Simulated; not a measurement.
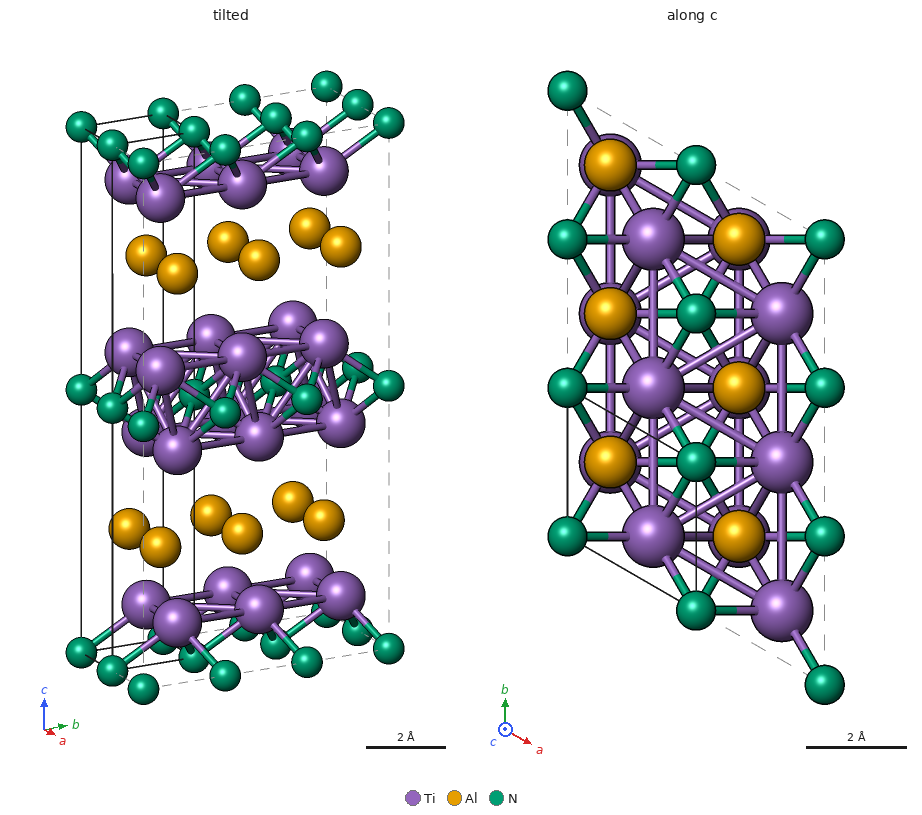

The figure gives a ball-and-stick picture of the atoms, viewed slightly off an axis and along the c axis. The picture spans 2×3×1 cells, one conventional unit cell being drawn with solid lines.

It has the composition Ti₂AlN. It takes space group P6_3/mmc (No. 194) on a primitive hexagonal lattice. It has 8 atoms to the cell (4 Ti, 2 Al, 2 N).

Its origin is a structure listed in the Materials Project. Earlier steps of the study may have refined or changed the cell and positions. It went into a calculation with the program.

Time and hardware: the PBE single point behind this (8 atoms in its input) took 3 s on one thread of Intel Xeon Platinum 8375C (Ice Lake). The host was shared, and the program was a development build.
